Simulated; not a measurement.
**MgSi15O32: single-point calculation (part 4 of 4)**

The same run, continued: MgSi15O32 (defect cell, 48 atoms in the cell); DFT PBE, scalar-relativistic, plane waves, PAW, spin-polarised; cutoff 420 eV, 1×2×1 k-mesh, Gaussian smearing of 0.05 eV, collinear spins. The structure derives from an entry of the Crystallography Open Database.

Output, continued
```
    43      O      6.7742     0.0018
    44      O      6.7711     0.0248
    45      O      6.7595     0.0479
    46      O      6.7696     0.0328
    47      O      6.7776     0.0007
  spilling = 0.013273 (of n_electrons = 262.000000)
--- Bader charges: 48 sites ---
  site symbol  charge [e]  shift [e]    m [muB]
     0     Mg      1.7358     0.0077    -0.0050
     1     Si      3.2912     0.0105     0.0000
     2     Si      3.2821     0.0108    -0.0001
     3     Si      3.2848     0.0109    -0.0001
     4     Si      3.2915     0.0099    -0.0008
     5     Si      3.2841     0.0107    -0.0007
     6     Si      3.2773     0.0109    -0.0021
     7     Si      3.2905     0.0106     0.0000
     8     Si      3.2782     0.0110    -0.0025
     9     Si      3.2908     0.0106    -0.0001
    10     Si      3.2912     0.0108    -0.0001
    11     Si      3.2876     0.0107    -0.0001
    12     Si      3.2728     0.0106    -0.0031
    13     Si      3.2700     0.0110    -0.0030
    14     Si      3.2938     0.0105     0.0001
    15     Si      3.2885     0.0106     0.0000
    16      O     -1.2720     0.0013     0.4484
    17      O     -1.6450     0.0054     0.0017
    18      O     -1.6394     0.0055     0.0084
    19      O     -1.6463     0.0054     0.0009
    20      O     -1.6328     0.0054     0.0194
    21      O     -1.6455     0.0054     0.0010
    22      O     -1.6111     0.0054     0.0529
    23      O     -1.6480     0.0053     0.0021
    24      O     -1.6152     0.0055     0.0379
    25      O     -1.6452     0.0054     0.0046
    26      O     -1.6491     0.0050     0.0017
    27      O     -1.6453     0.0054     0.0021
    28      O     -1.3298     0.0008     0.3793
    29      O     -1.6418     0.0055     0.0018
    30      O     -1.6378     0.0055     0.0084
    31      O     -1.6482     0.0054     0.0004
    32      O     -1.2655     0.0012     0.4668
    33      O     -1.6460     0.0052     0.0019
    34      O     -1.6420     0.0053     0.0023
    35      O     -1.6394     0.0052     0.0081
    36      O     -1.5894     0.0050     0.0769
    37      O     -1.6239     0.0050     0.0298
    38      O     -1.6366     0.0049     0.0300
    39      O     -1.6423     0.0051     0.0012
    40      O     -1.6357     0.0047     0.0068
    41      O     -1.3782     0.0007     0.3112
    42      O     -1.6307     0.0055     0.0068
    43      O     -1.6362     0.0054     0.0017
    44      O     -1.6257     0.0053     0.0235
    45      O     -1.6086     0.0054     0.0469
    46      O     -1.6197     0.0053     0.0319
    47      O     -1.6379     0.0054     0.0007
  estimated error of the sums over rays = 5.2e-4 e
```

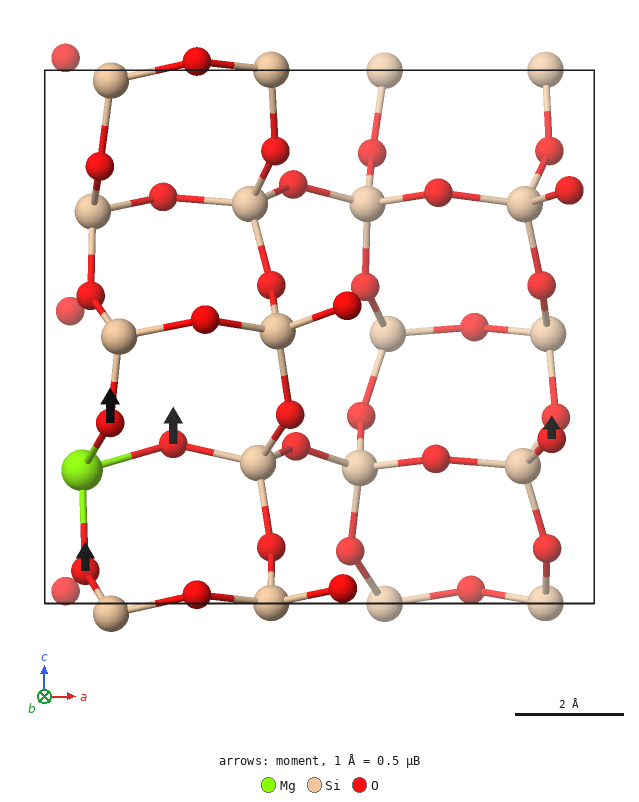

Fig. 1: Magnetic moments of the sites as black arrows (ball-and-stick view of the cell of the calculation, along the b axis); small moments hardly show. The run is collinear, so the axis drawn is arbitrary. Site moments: O33 (0.35 μB); O17 (0.33 μB); O29 (0.27 μB); O42 (0.22 μB); O37 (0.06 μB). They are counted near the atoms and needn't add up to the moment of the cell. Atoms are counted from 1 in the order of the input.

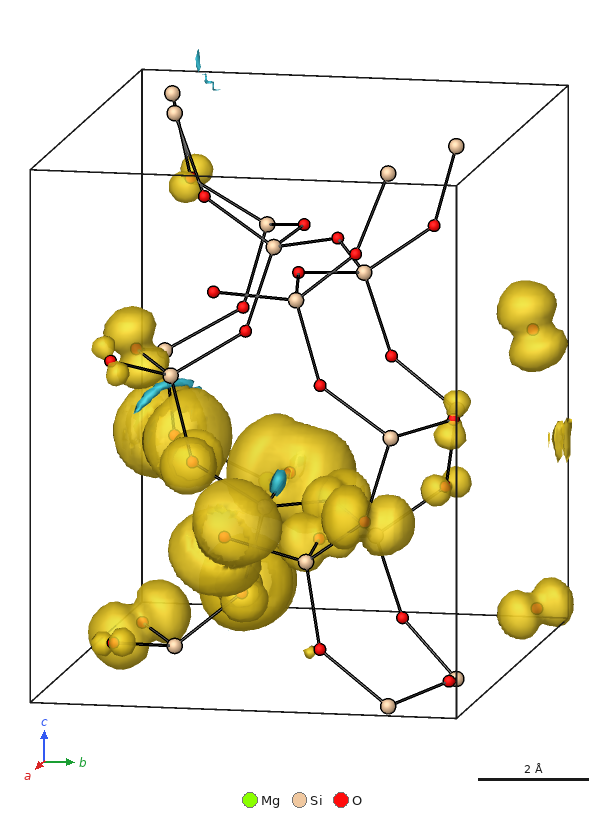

Fig. 2: Isosurfaces of the spin density (up minus down) at +0.01 (yellow) and −0.01 e/Å³ (cyan), seen slightly off an axis. Sticks mark near contacts. The outline is the calculation cell. The cell of the calculation (48 atoms) carries 2.0 μB net. The plotted fields are those of the smooth pseudo-waves, so they aren't physical inside the PAW spheres.

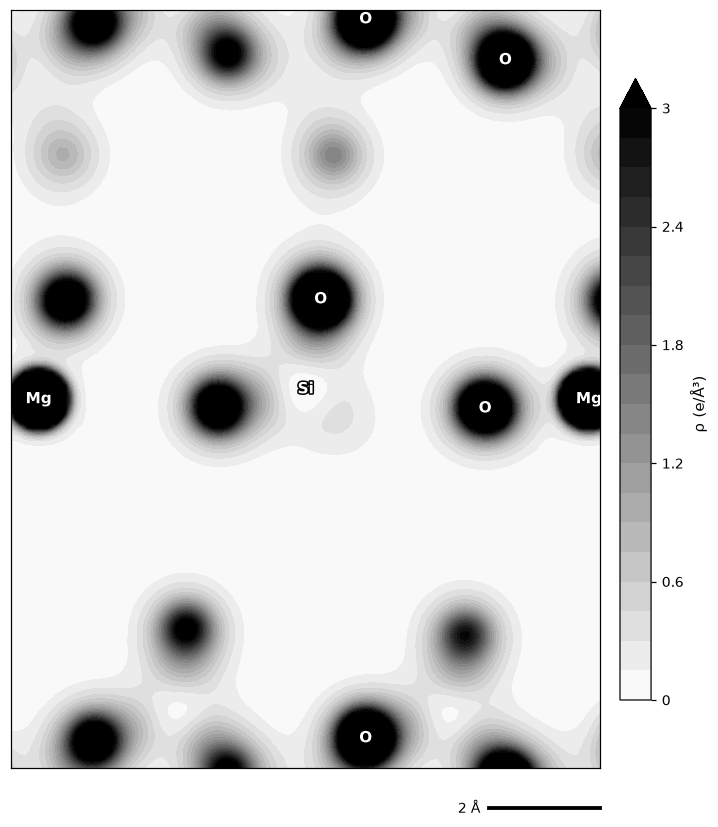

Fig. 3: Valence charge density (pseudo) on the (11̄0) plane of the calculation cell. Atoms in the plane: Mg, Si and O. Si–O (1.64 Å): ρ is about 1.2 e/Å³ halfway. Mg–O (1.90 Å): ρ at the midpoint is about 0.53 e/Å³. The density dies away to nearly zero in the voids.

Run time: the run behind this (48 atoms in its input) took 2.9 min of wall time on 4 threads of Arm Neoverse V1, with a peak memory of 2.5 GiB. Command: `dft run input.yaml --threads 4 --pin off --max-ram 10240MiB --backend cpu --events-out ev --progress --plain --runs-dir out`. The host was shared, and the program was a development build.
